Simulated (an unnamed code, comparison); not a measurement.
System: BaLa₂ZnO₅ (tetragonal), space group I4/mcm (No. 140).

Calculation (unnamed code): density functional and related methods for the ideal system with static nuclei, beside a published experiment.

The measurement: x-ray powder Rietveld refinement; solid-state synthesised powder.

Settings: LDA: 420 eV, k mesh 6×6×6, own relaxed cell; PBE: 420 eV, k mesh 6×6×6, own relaxed cell; PBE+D3(BJ): 420 eV, k mesh 6×6×6, own relaxed cell; PBEsol: 420 eV, k mesh 6×6×6, own relaxed cell; r2SCAN: 500 eV, k mesh 6×6×6, own relaxed cell.

What does the calculation give for the lattice constant a (I4/mcm, standard setting) by several levels of theory beside the measured value? The cases: LDA; PBE; PBE+D3(BJ); PBEsol; r2SCAN.

The measured value is 6.90991 ± 0.00007 Å. Nearest: r2SCAN. From nearest to farthest: r2SCAN 6.905 (−0.1 %); PBE+D3(BJ) 6.882 (−0.4 %); PBE 6.940 (+0.4 %); PBEsol 6.838 (−1.0 %); LDA 6.775 (−2.0 %) (values in Å). The measurement lies within the span of the levels: LDA falls short and PBE overshoots, the usual pattern of over- and underbinding.

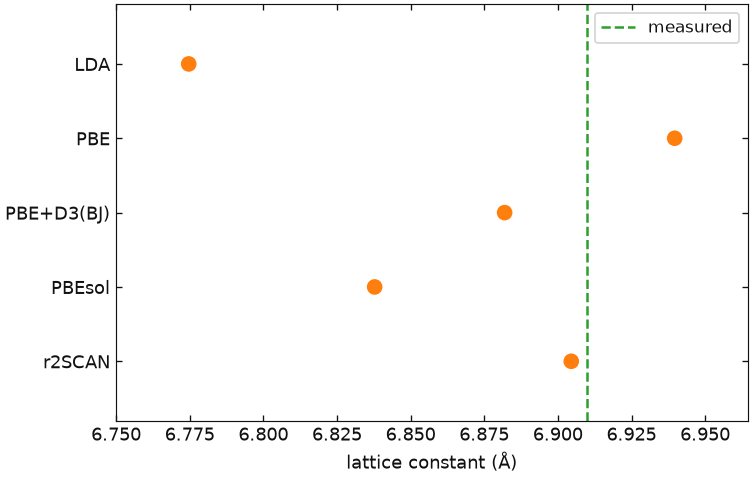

Keep in mind: about the measurement: neutron refinement in the same table gives 6.9118(1); about the measurement and the calculation: same cell edge in the same I4/mcm setting; measured presumably at room temperature, computed with static nuclei.

Notes kept with the whole set of runs made for this paper; some concern runs or levels that aren't shown here:
- Cells, moduli and phonons were computed without spin-orbit coupling.

Wall time of the runs with 18 atoms in the input, where recorded: PBE single point, 22 s; PBE cell relaxation, 5.3 min; PBE+D3(BJ) cell relaxation, 5.7 min; PBEsol cell relaxation, 5.9 min; LDA cell relaxation, 8.5 min; r2SCAN cell relaxation, 10 min. They ran on 4 threads of Intel Xeon at 2.5 GHz (Skylake/Cascade Lake). Each time covers all that its run computed. The hosts were shared with other jobs. The unnamed code was a development build.
